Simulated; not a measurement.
**Ge3Si: geometry relaxation (part 2 of 2)**

Continued. System: Ge3Si (P3m1, 8 atoms in the cell). Method: DFT PBE, scalar-relativistic, plane waves, PAW, no spin polarisation; cutoff 420 eV, 10×6×6 k-mesh, Gaussian smearing of 0.1 eV. The structure derives from a Materials Project entry. It belongs to a series of runs on one base structure; here: 2 of 8 Ge sites taken by Si, cell and atoms relaxed.

Geometry of the input (Å; fractional positions):
```
2.0033  3.4697  0.0000
0.0000  0.0000  6.6108
6.0098  -3.4697  0.0000
Ge 0.5000  0.0628  0.1667
Ge 1.0000  0.0628  0.6667
Si 0.5000  0.5628  0.8333
Si 1.0000  0.5628  0.3333
Ge 0.5000  0.4372  0.1667
Ge 1.0000  0.4372  0.6667
Ge 0.5000  0.9372  0.8333
Ge 1.0000  0.9372  0.3333
```

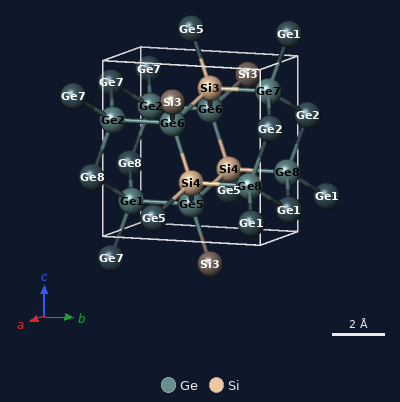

*The geometry at step 3 of the log (ball-and-stick view of the cell of the calculation, seen slightly off an axis; neighbours outside the cell are drawn fainter; atoms are numbered from 1 in the order of the input).*

Output, continued
```
--- Forces (eV/Å), atoms counted from 1 ---
  atom   1  Ge     0.00001802    -0.00001040    -0.00209796
  atom   2  Ge     0.00001802    -0.00001040    -0.00209796
  atom   3  Si    -0.00002090     0.00001207     0.00565982
  atom   4  Si    -0.00002090     0.00001207     0.00565982
  atom   5  Ge     0.00003161    -0.00001825    -0.00281651
  atom   6  Ge     0.00003161    -0.00001825    -0.00281651
  atom   7  Ge    -0.00002863     0.00001653    -0.00074579
  atom   8  Ge    -0.00002863     0.00001653    -0.00074579
  max |Σ_I F_I| component: 8.53e-7 eV/Å
--- Stress (GPa, compression-positive) ---
       -0.048613       0.000937       0.000005
        0.000937      -0.047532      -0.000003
        0.000005      -0.000003      -0.037814
  P = ⅓ Tr σ = -0.0447 GPa (-0.447 kbar)
--- Band table (eV; the first three rows and the last of 120) ---
  k-point 0: bands = ["-17.0637", "-17.0623", "-17.0515", "-17.0514", "-17.0479", "-17.0177", "-16.9878", "-16.9878", "-16.9813", "-16.9670", "-16.9490", "-16.9473", "-16.9473", "-16.9344", "-16.9278", "-16.9277", "-16.9270", "-16.9130", "-16.9012", "-16.8911", "-16.8552", "-16.8498", "-16.8338", "-16.8118", "-16.8048", "-16.8047", "-16.7853", "-16.7729", "-16.7729", "-16.7525", "-4.7639", "-2.8217", "-2.7306", "-1.2466", "-0.5934", "0.3103", "1.2288", "3.2118", "4.6723", "4.9165", "6.1768", "6.1779", "6.2641", "7.4143", "7.6917", "7.7604", "7.7616", "8.1990", "8.2091", "9.4326", "9.8174", "9.8179", "10.3610", "11.1157", "11.1931", "11.8707"]
  k-point 1: bands = ["-17.0640", "-17.0620", "-17.0567", "-17.0529", "-17.0428", "-17.0209", "-16.9855", "-16.9850", "-16.9786", "-16.9675", "-16.9483", "-16.9473", "-16.9465", "-16.9352", "-16.9275", "-16.9269", "-16.9265", "-16.9114", "-16.9046", "-16.8912", "-16.8514", "-16.8513", "-16.8392", "-16.8123", "-16.8091", "-16.8077", "-16.7812", "-16.7709", "-16.7700", "-16.7532", "-4.6896", "-3.1161", "-2.6544", "-1.1276", "-0.6862", "0.3256", "1.6909", "3.1174", "4.7422", "5.1662", "5.4028", "6.0172", "6.3345", "6.5696", "7.3226", "7.6053", "8.2632", "8.4270", "8.9549", "9.4789", "9.8486", "10.0465", "10.6348", "11.1724", "11.2003", "11.5514"]
  k-point 2: bands = ["-17.0647", "-17.0618", "-17.0611", "-17.0561", "-17.0373", "-17.0269", "-16.9802", "-16.9789", "-16.9752", "-16.9692", "-16.9472", "-16.9471", "-16.9442", "-16.9373", "-16.9269", "-16.9257", "-16.9243", "-16.9120", "-16.9055", "-16.8923", "-16.8552", "-16.8495", "-16.8424", "-16.8192", "-16.8132", "-16.8120", "-16.7741", "-16.7685", "-16.7644", "-16.7554", "-4.4690", "-3.6362", "-2.4277", "-1.5735", "-0.1914", "0.3352", "2.6638", "3.0856", "4.2862", "4.9464", "5.2019", "5.6554", "5.7246", "6.5400", "6.9372", "7.2489", "8.4332", "8.7940", "9.4032", "9.5812", "10.5464", "10.5554", "10.8965", "11.0685", "11.1791", "11.3641"]
  k-point 119: bands = ["-17.0625", "-17.0625", "-17.0616", "-17.0616", "-17.0188", "-17.0188", "-16.9817", "-16.9817", "-16.9653", "-16.9653", "-16.9463", "-16.9463", "-16.9347", "-16.9347", "-16.9261", "-16.9261", "-16.9153", "-16.9153", "-16.9035", "-16.9035", "-16.8542", "-16.8542", "-16.8346", "-16.8346", "-16.8121", "-16.8121", "-16.7857", "-16.7857", "-16.7526", "-16.7526", "-2.3044", "-2.3044", "-2.0839", "-2.0839", "-0.0859", "-0.0859", "0.2833", "0.2833", "5.0933", "5.0933", "5.1790", "5.1790", "5.3163", "5.3163", "5.4571", "5.4571", "8.1016", "8.1016", "8.4396", "8.4396", "9.4925", "9.4925", "9.9432", "9.9432", "13.2839", "13.2839"]
--- Relaxed structure (3 steps of the walk, 3 accepted, 1 SCFs on fresh bases) ---
  F+E_penalty+E_count = -27041.26002922 eV   max|allowed force component| = 5.660e-3 eV/Å   (the final SCF, on the basis selected at the relaxed cell)
  cell:  # Å, volume = 182.8527 Å³
    - [1.9997383407840206, 3.4636484080525927, 0.0]
    - [3.23389344606179e-5, -1.867089251629875e-5, 6.600737756514629]
    - [5.998412012393733, -3.46318479009462, 3.919825040416804e-5]
  atoms:
    - { symbol: Ge, position: [0.5, 0.06323986605206654, 0.16667064637694162] }
    - { symbol: Ge, position: [1.0, 0.06323986605206654, 0.6666706463769416] }
    - { symbol: Si, position: [0.4999999999999999, 0.562469670668543, 0.8333289665807001] }
    - { symbol: Si, position: [1.0, 0.562469670668543, 0.3333289665806999] }
    - { symbol: Ge, position: [0.5, 0.44221284488359114, 0.166676887806026] }
    - { symbol: Ge, position: [1.0, 0.44221284488359114, 0.666676887806026] }
    - { symbol: Ge, position: [0.4999999999999999, 0.9320776183957995, 0.8333234992363325] }
    - { symbol: Ge, position: [0.9999999999999998, 0.9320776183957995, 0.3333234992363323] }
```

Trajectory as extended XYZ (Å, eV, eV/Å), 4 frames, from step=1 to step=4
```
8
Lattice="2.0033 3.4697 0.0000 0.0000 0.0000 6.6108 6.0098 -3.4697 0.0000" Properties=species:S:1:pos:R:3:forces:R:3 step=1 energy=-27041.23002 pressure_GPa=-0.34
Ge    2.0033    1.1566    0.4154    0.0000   0.0000  -0.0036
Ge    6.0098    1.1566    0.4154    0.0000   0.0000  -0.0036
Si    6.0098   -1.1566    3.7208   -0.0001   0.0000   0.0003
Si    4.0065    2.3132    3.7208   -0.0001   0.0000   0.0003
Ge    2.0033    1.1566    2.8900    0.0001  -0.0001   0.4325
Ge    6.0098    1.1566    2.8900    0.0001  -0.0001   0.4325
Ge    6.0098   -1.1566    6.1954   -0.0001   0.0000  -0.4293
Ge    4.0065    2.3132    6.1954   -0.0001   0.0000  -0.4293
8
Lattice="2.0003 3.4647 0.0000 0.0000 -0.0000 6.6017 5.9994 -3.4638 0.0000" Properties=species:S:1:pos:R:3:forces:R:3 step=2 energy=-27041.25758 pressure_GPa=-0.10
Ge    2.0002    1.1550    0.4237   -0.0004   0.0003  -0.0810
Ge    6.0001    1.1554    0.4237   -0.0004   0.0003  -0.0810
Si    5.9996   -1.1541    3.7071    0.0006  -0.0004   0.0775
Si    4.0001    2.3101    3.7071    0.0006  -0.0004   0.0775
Ge    2.0002    1.1550    2.9270   -0.0006   0.0004  -0.0937
Ge    6.0001    1.1554    2.9271   -0.0006   0.0004  -0.0937
Ge    5.9996   -1.1541    6.1456    0.0004  -0.0002   0.0971
Ge    4.0001    2.3101    6.1456    0.0004  -0.0002   0.0971
8
Lattice="1.9997 3.4636 0.0000 0.0000 -0.0000 6.6007 5.9984 -3.4632 0.0000" Properties=species:S:1:pos:R:3:forces:R:3 step=3 energy=-27041.26016 pressure_GPa=-0.04
Ge    1.9996    1.1546    0.4174    0.0000   0.0000  -0.0021
Ge    5.9987    1.1548    0.4175    0.0000   0.0000  -0.0021
Si    5.9985   -1.1542    3.7127    0.0000   0.0000   0.0056
Si    3.9992    2.3093    3.7127    0.0000   0.0000   0.0056
Ge    1.9997    1.1546    2.9189    0.0000   0.0000  -0.0028
Ge    5.9988    1.1548    2.9190    0.0000   0.0000  -0.0028
Ge    5.9985   -1.1541    6.1524    0.0000   0.0000  -0.0008
Ge    3.9992    2.3093    6.1524    0.0000   0.0000  -0.0008
8
Lattice="1.9997 3.4636 0.0000 0.0000 -0.0000 6.6007 5.9984 -3.4632 0.0000" Properties=species:S:1:pos:R:3:forces:R:3 step=4 energy=-27041.26003 pressure_GPa=-0.04
Ge    1.9996    1.1546    0.4174    0.0000   0.0000  -0.0021
Ge    5.9987    1.1548    0.4175    0.0000   0.0000  -0.0021
Si    5.9985   -1.1542    3.7127    0.0000   0.0000   0.0057
Si    3.9992    2.3093    3.7127    0.0000   0.0000   0.0057
Ge    1.9997    1.1546    2.9189    0.0000   0.0000  -0.0028
Ge    5.9988    1.1548    2.9190    0.0000   0.0000  -0.0028
Ge    5.9985   -1.1541    6.1524    0.0000   0.0000  -0.0007
Ge    3.9992    2.3093    6.1524    0.0000   0.0000  -0.0007
```

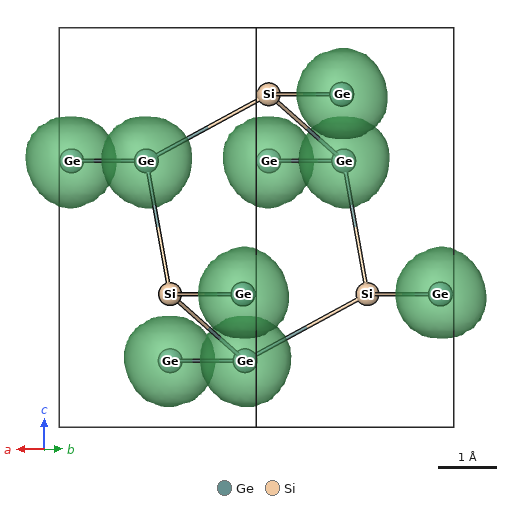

*Isosurface of the valence electron density at 0.8 e/Å³ (green), seen along [110]. Sticks mark near contacts. The outline is the calculation cell.*

At this value the density breaks into separate islands; it holds about 65 % of the electrons treated as valence (semicore included). It is pinched off along the Si–Ge (2.44 Å) and Ge–Ge (2.47 Å) contacts. On the grid the lowest density along these lines, outside the cores, is 0.49 e/Å³ (Si–Ge, 2.44 Å) and 0.5 e/Å³ (Ge–Ge, 2.47 Å). The plotted fields are those of the smooth pseudo-waves, so they aren't physical inside the PAW spheres.

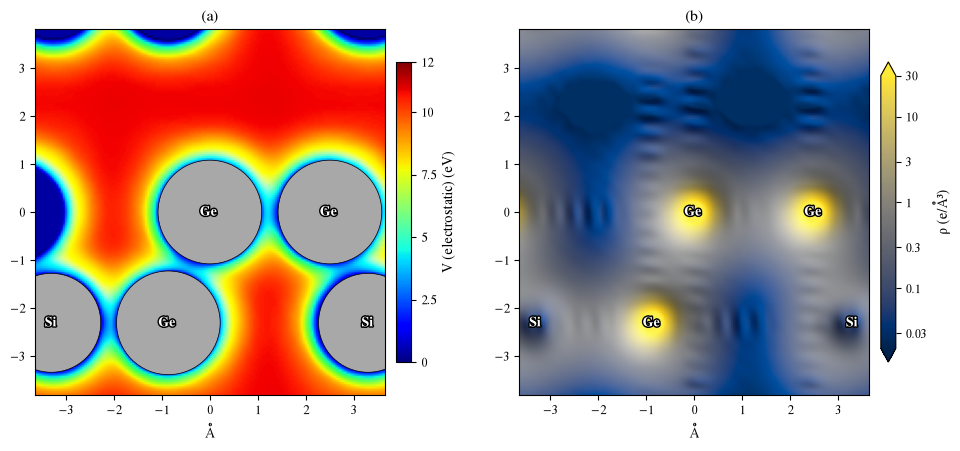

*(a) electrostatic potential (local pseudopotential plus Hartree) felt by an electron; (b) valence pseudo-density on the (100) plane of the calculation cell. Grey discs, where drawn, cover atomic cores.*

The plane passes through Ge and Si nuclei. Si–Ge (2.44 Å): ρ at the midpoint is about 0.52 e/Å³. Ge–Ge (2.47 Å): ρ at the midpoint is about 0.49 e/Å³. Away from the nuclei the density in this plane falls to 0.01 e/Å³ at its lowest. Outside the cores the potential energy rises away from the atoms and is highest about 2.6 Å from the nearest atoms; outside the discs it spans about 10 eV, and its zero is arbitrary.

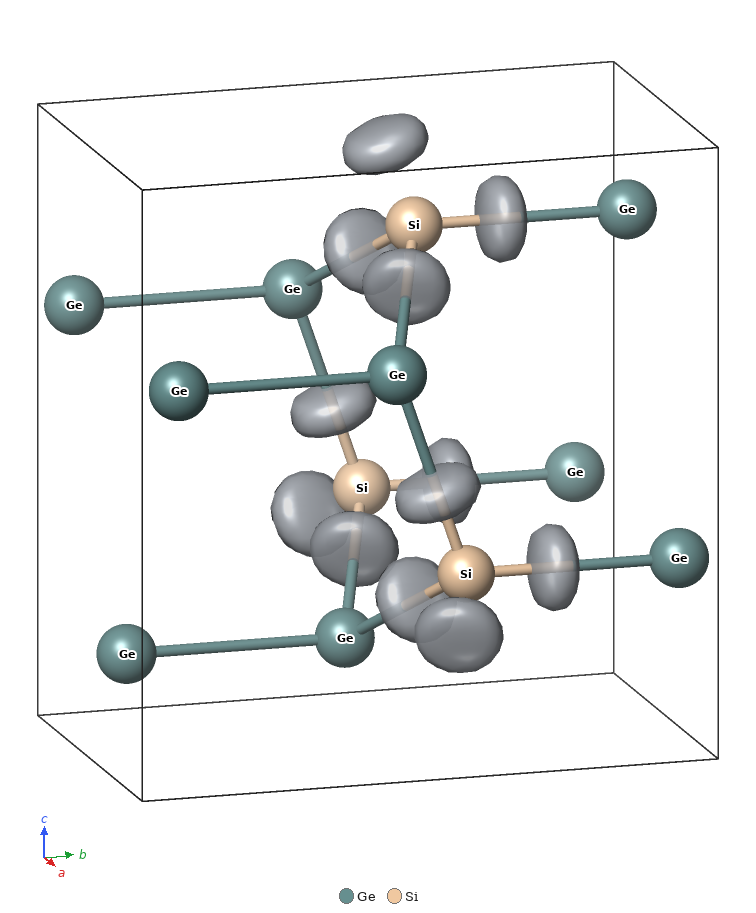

*Isosurface of the electron localisation function at 0.85 (grey), seen slightly off an axis. Only the valence region is drawn (cores and ρ < 0.01 e/Å³ removed). Sticks mark near contacts. The outline is the calculation cell.*

Key numbers

- outcome: converged
- space group (tolerance 0.01 Å): P3m1 (156)
- electrons treated: 92
- free energy: −27041.2600 eV
- Fermi energy: 7.763 eV
- gap on the k-point mesh: none (metallic)
- pressure: −0.04 GPa
- final volume: 182.85 Å³
- largest force (length of the vector) at the end: 0.006 eV/Å
- final cell: a = 3.999 Å, b = 6.601 Å, c = 6.926 Å, α = 90.00°, β = 90.00°, γ = 90.00°
- wall time: 5.8 min
- peak memory: 1 GiB

Hardware: one thread of Intel Xeon 6975P-C (Granite Rapids). The host was shared with other jobs. The program was a development build.
